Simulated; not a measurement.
## Two runs on Hf$_{3}$N$_{2}$

System: Hf$_{3}$N$_{2}$ (R-3m, 5 atoms in the cell).
Method of the first run: DFT LDA, scalar-relativistic, plane waves, PAW, no spin polarisation.

The structure derives from a Materials Project entry. Text and figures count atoms from 1; the logs count them from 0 in places.

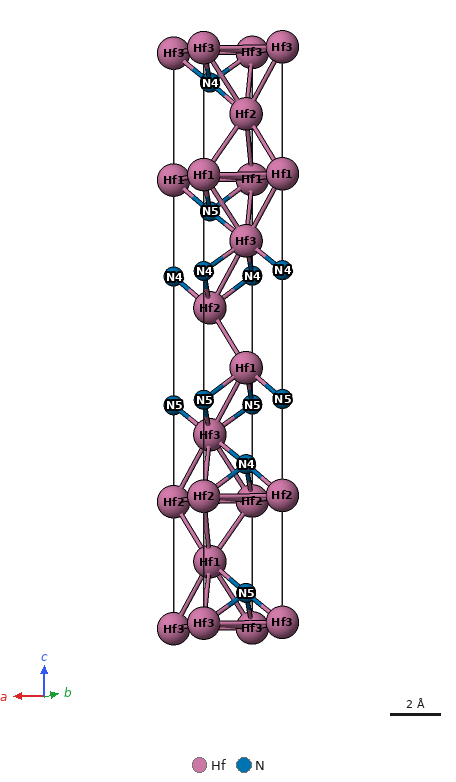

**Figure 1.** The structure as given in the input (ball-and-stick view of the cell 3 times as large as that of the calculation, set on its symmetry axes, seen at an oblique angle; atoms are numbered from 1 in the order of the input). An atom can appear more than once, as a periodic image. Near neighbours in the periodic cell (some may lie outside the picture): Hf has 12 Hf at 3.12 to 3.21 Å and 3 N at 2.29 Å; Hf has 12 Hf at 3.20 to 3.21 Å and 6 N at 2.24 Å; N has 6 Hf at 2.24 to 2.29 Å.

Input, the first run:
```yaml
crystal:
  lattice:
    - [1.5994260774, 0.9234290764, 7.7548432223]
    - [-1.5994260774, 0.9234290764, 7.7548432223]
    - [0.0, -1.8468581527, 7.7548432223]
  atoms:
    - { symbol: Hf, position: [0.77941866, 0.77941866, 0.77941866] }
    - { symbol: Hf, position: [0.22058134, 0.22058134, 0.22058134] }
    - { symbol: Hf, position: [0.0, 0.0, 0.0] }
    - { symbol: "N", position: [0.61191553, 0.61191553, 0.61191553] }
    - { symbol: "N", position: [0.38808447, 0.38808447, 0.38808447] }
basis:
  ecutwfc: 420
kpoints:
  mp_grid: { grid: [12, 12, 12] }
hamiltonian:
  xc: lda
scf:
  occupations: { method: gaussian, width: 0.1 }
output:
  forces: true
  stress: true
  eigenvalues: true
```

Command:
```bash
dft run input.yaml --threads 1 --pin off --max-ram 2560MiB --backend cpu --events-out ev --progress --plain --runs-dir out
```

Hardware: 1 thread of Arm Neoverse V1, 24 GiB of memory available, shared host.

Output, shortened to warnings, some set-up lines, iterations and results (the first run):
```
Basis set: ecut = 420 eV, 1351 PW (Γ), FFT grids on a1−a3, a2−a3, a3
Symmetry: 12 space group operations
k-points: 189 of 1728
Initial density: superposition of atomic densities (neutral atoms: chi_scale 0, normalization atom), corrected by the library's trained network
[...]
SCF iter   1: F=—  HF=-47186.424058 eV  |F-HF|=—  |Δ(HF+E_count)|=         —  Δρ=1.00e-2  dr2=3.16e-1  ethr=1.77e-3  ⟨swp⟩=4.7  Hψ=29346  notcnv=0  defer=54
SCF iter   2: F=—  HF=-47186.399289 eV  |F-HF|=—  |Δ(HF+E_count)|=   2.48e-2  Δρ=5.30e-3  dr2=1.09e-1  ethr=3.59e-4  ⟨swp⟩=1.0  Hψ=11542  notcnv=0  defer=114
SCF iter   3: F=—  HF=-47186.390601 eV  |F-HF|=—  |Δ(HF+E_count)|=   8.69e-3  Δρ=2.27e-3  dr2=1.73e-2  ethr=1.24e-4  ⟨swp⟩=2.0  Hψ=13433  notcnv=0  defer=114
SCF iter   4: F=—  HF=-47186.385224 eV  |F-HF|=—  |Δ(HF+E_count)|=   5.38e-3  Δρ=8.90e-4  dr2=1.46e-3  ethr=1.97e-5  ⟨swp⟩=2.0  Hψ=13681  notcnv=0  defer=114
SCF iter   5: F=—  HF=-47186.385068 eV  |F-HF|=—  |Δ(HF+E_count)|=   1.55e-4  Δρ=4.89e-4  dr2=2.09e-4  ethr=1.66e-6  ⟨swp⟩=2.1  Hψ=17485  notcnv=0  defer=114
SCF iter   6: F=—  HF=-47186.385061 eV  |F-HF|=—  |Δ(HF+E_count)|=   7.36e-6  Δρ=2.38e-4  dr2=3.68e-5  ethr=2.38e-7  ⟨swp⟩=2.7  Hψ=18007  notcnv=0  defer=114
SCF iter   7: F=—  HF=-47186.384975 eV  |F-HF|=—  |Δ(HF+E_count)|=   8.57e-5  Δρ=6.87e-5  dr2=8.31e-6  ethr=4.19e-8  ⟨swp⟩=3.0  Hψ=19394  notcnv=0  defer=610
SCF iter   8: F=—  HF=-47186.384978 eV  |F-HF|=—  |Δ(HF+E_count)|=   3.10e-6  Δρ=4.36e-5  dr2=1.97e-6  ethr=9.44e-9  ⟨swp⟩=2.1  Hψ=17776  notcnv=0  defer=620
SCF iter   9: F=—  HF=-47186.384977 eV  |F-HF|=—  |Δ(HF+E_count)|=   1.22e-6  Δρ=1.98e-5  dr2=2.27e-7  ethr=2.23e-9  ⟨swp⟩=2.2  Hψ=17619  notcnv=0  defer=626
SCF iter  10: F=-47186.384977 eV  HF=-47186.384977 eV  |F-HF|=5.24e-8  |Δ(HF+E_count)|=   1.90e-7  Δρ=6.81e-6  dr2=3.59e-8  ethr=1.14e-10  ⟨swp⟩=11.0  Hψ=50036  notcnv=0
SCF 1 converged in 10 iterations: F = -47186.384977 eV  dr2 = 3.59e-8
SCF converged after 10 iterations
Free energy (F): -47186.384977 eV
Harris-Foulkes:  -47186.384977 eV  (|F-HF|=5.24e-8)
Internal energy: -47186.377927 eV  (E = F + TS)
E sigma→0 (E₀):  -47186.381452 eV
Entropy (-TS):   -0.007050 eV (-1.410 meV/atom)
Fermi energy:    21.599501 eV
--- Per-component energies (eV) ---
  E_band       = 346.618745
  E_kinetic    = 1535.452464
  E_local      = -14694.192937  (includes V_loc(G=0)·N_el)
  E_nonlocal   = -3603.930930
  E_hartree    = 6930.188379
  E_xc         = -1013.987109
  E_vxc        = -955.011125  (∫ρ·V_xc dr)
  E_paw        = -20293.310461  (= ΣΔE_a)
  E_vpaw       = 4203.930889  (= ΣTr[D̂ρ^β])
  E_aug_tail   = 0.000179  (compensation charges beyond the density's cutoff)
  E_ewald      = -16054.129329
  E_core_change = 7.531816  (= ΣΔE_core)
  E_smearing   = -0.007050  (= −TS)
  E_closure    = 0.000000  (closes the sum)
  Σ components = -47186.384977   (vs F -47186.384977, Δ=0.00e0)
--- Forces (eV/Å), atoms counted from 1 ---
  atom   1  Hf    -0.00000000    -0.00000000    -0.37114300
  atom   2  Hf    -0.00000000     0.00000000     0.37114300
  atom   3  Hf    -0.00000000    -0.00000000    -0.00000000
  atom   4  N      0.00000000    -0.00000000    -0.23048619
  atom   5  N     -0.00000000     0.00000000     0.23048619
  max |Σ_I F_I| component: 8.33e-17 eV/Å
--- Stress (GPa, compression-positive) ---
       -7.371033       0.000000      -0.000000
        0.000000      -7.371033      -0.000000
       -0.000000      -0.000000      -8.239677
  P = ⅓ Tr σ = -7.6606 GPa (-76.606 kbar)
```

For the second run the input was changed thus:
```diff
-  ecutwfc: 420
+  ecutwfc: 500
-  xc: lda
+  xc: r2scan
```

Predict how the results change.

The total energies belong to different methods, so their difference says nothing on which is more stable or more accurate. The pressure goes from −7.66 to 1.99 GPa. The largest force goes from 0.371 to 0.131 eV/Å. The functional changes from LDA to r2SCAN. The SCF takes 11 iterations against 10. The plane waves at Γ go from 1351 to 1733. On the same kind of shared host the second run took about 2.5 times as long.

Output, shortened to warnings, some set-up lines, iterations and results (the second run):
```
Basis set: ecut = 500 eV, 1733 PW (Γ), FFT grids on a1−a3, a2−a3, a3, exchange–correlation on 96×96×240 points (64 copies of the dense FFT grid, shifted against one another)
Symmetry: 12 space group operations
k-points: 189 of 1728
Initial density: superposition of atomic densities (neutral atoms: chi_scale 0, normalization atom), corrected by the library's trained network
[...]
SCF iter   1: F=—  HF=-47976.792352 eV  |F-HF|=—  |Δ(HF+E_count)|=         —  Δρ=1.45e-2  dr2=5.25e-1  dr2_τ=2.80e-1  ethr=1.77e-3  ⟨swp⟩=4.7  Hψ=29740  notcnv=0  defer=70
SCF iter   2: F=—  HF=-47976.874171 eV  |F-HF|=—  |Δ(HF+E_count)|=   8.18e-2  Δρ=9.28e-3  dr2=2.55e-1  dr2_τ=3.75e-3  ethr=5.97e-4  ⟨swp⟩=2.0  Hψ=17979  notcnv=0  defer=660
SCF iter   3: F=—  HF=-47976.861627 eV  |F-HF|=—  |Δ(HF+E_count)|=   1.25e-2  Δρ=5.65e-3  dr2=1.15e-1  dr2_τ=1.42e-3  ethr=2.90e-4  ⟨swp⟩=2.1  Hψ=14429  notcnv=0  defer=660
SCF iter   4: F=—  HF=-47976.853087 eV  |F-HF|=—  |Δ(HF+E_count)|=   8.54e-3  Δρ=1.92e-3  dr2=7.98e-3  dr2_τ=1.65e-4  ethr=1.31e-4  ⟨swp⟩=2.0  Hψ=11809  notcnv=0  defer=660
SCF iter   5: F=—  HF=-47976.852347 eV  |F-HF|=—  |Δ(HF+E_count)|=   7.39e-4  Δρ=7.94e-4  dr2=8.90e-4  dr2_τ=4.69e-5  ethr=9.07e-6  ⟨swp⟩=2.0  Hψ=13855  notcnv=0  defer=660
SCF iter   6: F=—  HF=-47976.852554 eV  |F-HF|=—  |Δ(HF+E_count)|=   2.06e-4  Δρ=5.99e-4  dr2=3.29e-4  dr2_τ=4.05e-5  ethr=1.01e-6  ⟨swp⟩=2.0  Hψ=17714  notcnv=0  defer=660
SCF iter   7: F=—  HF=-47976.852181 eV  |F-HF|=—  |Δ(HF+E_count)|=   3.73e-4  Δρ=2.23e-4  dr2=4.23e-5  dr2_τ=4.42e-6  ethr=3.74e-7  ⟨swp⟩=2.0  Hψ=17630  notcnv=0  defer=660
SCF iter   8: F=—  HF=-47976.852196 eV  |F-HF|=—  |Δ(HF+E_count)|=   1.54e-5  Δρ=1.09e-4  dr2=1.13e-5  dr2_τ=1.12e-6  ethr=4.80e-8  ⟨swp⟩=2.0  Hψ=18330  notcnv=0  defer=660
SCF iter   9: F=—  HF=-47976.852195 eV  |F-HF|=—  |Δ(HF+E_count)|=   1.23e-6  Δρ=2.97e-5  dr2=7.50e-7  dr2_τ=1.24e-7  ethr=1.29e-8  ⟨swp⟩=2.0  Hψ=15405  notcnv=0  defer=660
SCF iter  10: F=—  HF=-47976.852195 eV  |F-HF|=—  |Δ(HF+E_count)|=   1.66e-7  Δρ=1.03e-5  dr2=1.02e-7  dr2_τ=1.81e-9  ethr=8.53e-10  ⟨swp⟩=2.0  Hψ=17680  notcnv=0  defer=660
SCF iter  11: F=-47976.852195 eV  HF=-47976.852195 eV  |F-HF|=3.59e-9  |Δ(HF+E_count)|=  6.18e-10  Δρ=2.51e-6  dr2=6.13e-9  dr2_τ=3.69e-10  ethr=1.14e-10  ⟨swp⟩=9.8  Hψ=42465 …
SCF 1 converged in 11 iterations: F = -47976.852195 eV  dr2 = 6.13e-9
SCF converged after 11 iterations
Free energy (F): -47976.852195 eV
Harris-Foulkes:  -47976.852195 eV  (|F-HF|=3.59e-9)
Internal energy: -47976.846312 eV  (E = F + TS)
E sigma→0 (E₀):  -47976.849254 eV
Entropy (-TS):   -0.005883 eV (-1.177 meV/atom)
Fermi energy:    22.041999 eV
--- Per-component energies (eV) ---
  E_band       = 323.261475
  E_kinetic    = 1538.514700
  E_local      = -14656.155740  (includes V_loc(G=0)·N_el)
  E_nonlocal   = -3654.877848
  E_hartree    = 6936.257447
  E_xc         = -972.958593
  E_vxc        = -1053.331857  (∫ρ·V_xc dr)
  E_paw        = -21114.402418  (= ΣΔE_a)
  E_vpaw       = 4223.921035  (= ΣTr[D̂ρ^β])
  E_aug_tail   = 0.000032  (compensation charges beyond the density's cutoff)
  E_vtau       = 52.672302  (kinetic-family band-sum trace: ∫τ·v_τ [+ j·A + Jᵃ·Aᵃ] dr)
  E_ewald      = -16054.129329
  E_core_change = 0.905436  (= ΣΔE_core)
  E_smearing   = -0.005883  (= −TS)
  E_closure    = 0.000000  (closes the sum)
  Σ components = -47976.852195   (vs F -47976.852195, Δ=0.00e0)
--- Forces (eV/Å), atoms counted from 1 ---
  atom   1  Hf     0.00000000     0.00000000     0.13091517
  atom   2  Hf     0.00000000    -0.00000000    -0.13091517
  atom   3  Hf    -0.00000000     0.00000000     0.00000000
  atom   4  N      0.00000000     0.00000000     0.04117033
  atom   5  N      0.00000000    -0.00000000    -0.04117033
  max |Σ_I F_I| component: 3.47e-17 eV/Å
--- Stress (GPa, compression-positive) ---
        2.140428       0.000000      -0.000000
        0.000000       2.140428      -0.000000
       -0.000000      -0.000000       1.699947
  P = ⅓ Tr σ = 1.9936 GPa (19.936 kbar)
```

The two runs side by side:

| quantity | the first run | the second run |
| --- | --- | --- |
| outcome | converged | converged |
| free energy per atom (eV) | −9437.2770 | −9595.3704 |
| energy per atom, smearing taken to zero (eV) | −9437.2763 | −9595.3699 |
| gap on the mesh (eV) | 0.00 | 0.00 |
| pressure (GPa) | −7.66 | 1.99 |
| largest force (eV/Å) | 0.371 | 0.131 |
| SCF iterations | 10 | 11 |
| irreducible k-points | 189 | 189 |
| plane waves at Γ | 1351 | 1733 |
| wall time (shared host) | 43 s | 1.8 min |

For both runs: Spin–orbit coupling is left out, which matters for Hf. For the first run: The cell is under a tension of 7.7 GPa at this level, so it is not at its volume of zero pressure.
